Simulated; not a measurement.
This input was run:

```
crystal:
  lattice:
    - [6.2014901195, 0.0, 0.0]
    - [-3.1007450597, 5.3706479848, 0.0]
    - [0.0, 0.0, 22.329369349]
  atoms:
    - { symbol: Ta, position: [0.1666666667, 0.3333333333, 0.3582725457] }
    - { symbol: Ta, position: [0.1666666667, 0.8333333333, 0.3582725457] }
    - { symbol: Ta, position: [0.6666666667, 0.3333333333, 0.3582725457] }
    - { symbol: Ta, position: [0.6666666667, 0.8333333333, 0.3582725457] }
    - { symbol: "N", position: [0.3333333333, 0.1666666667, 0.4149635274] }
    - { symbol: "N", position: [0.3333333333, 0.6666666667, 0.4149635274] }
    - { symbol: "N", position: [0.8333333333, 0.1666666667, 0.4149635274] }
    - { symbol: "N", position: [0.8333333333, 0.6666666667, 0.4149635274] }
    - { symbol: Ta, position: [0.5, 0.5, 0.4716545091] }
    - { symbol: Ta, position: [0.5, 0.0, 0.4716545091] }
    - { symbol: Ta, position: [0.0, 0.5, 0.4716545091] }
    - { symbol: Ta, position: [0.0, 0.0, 0.4716545091] }
    - { symbol: "N", position: [0.6666666667, 0.3333333333, 0.5283454909] }
    - { symbol: "N", position: [0.6666666667, 0.8333333333, 0.5283454909] }
    - { symbol: "N", position: [0.1666666667, 0.3333333333, 0.5283454909] }
    - { symbol: "N", position: [0.1666666667, 0.8333333333, 0.5283454909] }
    - { symbol: Ta, position: [0.8333333333, 0.6666666667, 0.5850364726] }
    - { symbol: Ta, position: [0.8333333333, 0.1666666667, 0.5850364726] }
    - { symbol: Ta, position: [0.3333333333, 0.6666666667, 0.5850364726] }
    - { symbol: Ta, position: [0.3333333333, 0.1666666667, 0.5850364726] }
    - { symbol: "N", position: [0.0, 0.5, 0.6417274543] }
    - { symbol: "N", position: [0.0, 0.0, 0.6417274543] }
    - { symbol: "N", position: [0.5, 0.5, 0.6417274543] }
    - { symbol: "N", position: [0.5, 0.0, 0.6417274543] }
basis:
  ecutwfc: 420
kpoints:
  mp_grid: { grid: [4, 4, 1] }
hamiltonian:
  xc: pbe
  dispersion: d3bj
scf:
  occupations: { method: gaussian, width: 0.1 }
output:
  forces: true
  eigenvalues: true
  write_density: true
  write_potential: true
  elf: true
  volumetric_format: npy
relax:
  adjacent_minimum: "off"
  f_tol: 0.03
  max_steps: 70
  constraints: [{ sites: [0, 1, 2, 3, 4, 5, 6, 7, 8, 9, 10, 11] }]
efield:
  axis: 3
  dipole_correction: true
  ramp_width: 0.04
```

Launched with:
```bash
dft run input.yaml --threads 4 --pin off --max-ram 10240MiB --backend cpu --events-out ev --progress --plain --runs-dir out
```

What does the potential across the slab give for the work function?

The work function is 5.60 eV at the right face and 5.02 eV at the left. The vacuum level is 0.58 eV higher at the right than at the left, so the slab carries a dipole along its normal; the ramp in the vacuum, at or near the edge of the plot, is the dipole correction that keeps each side flat. The outermost atoms are 6.1 Å apart, which leaves 16.2 Å of vacuum in a cell 22.3 Å high.

Spin-orbit coupling is left out, which matters for Ta.

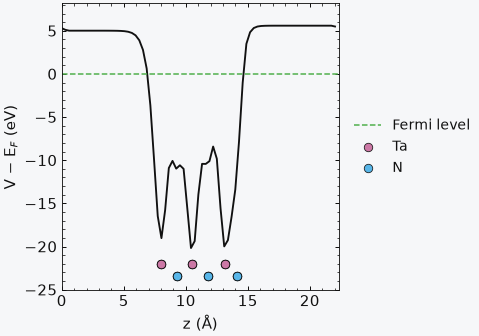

Plane-averaged electrostatic potential energy of an electron across the slab; circles at the bottom mark the heights of the atoms (positions after relaxation).

A run of the PBE+D3(BJ) relaxation behind this (24 atoms in its input) needed 80 s on 4 threads of Arm Neoverse V1, with a peak memory of 1.7 GiB. The host was shared, and the program was a development build.
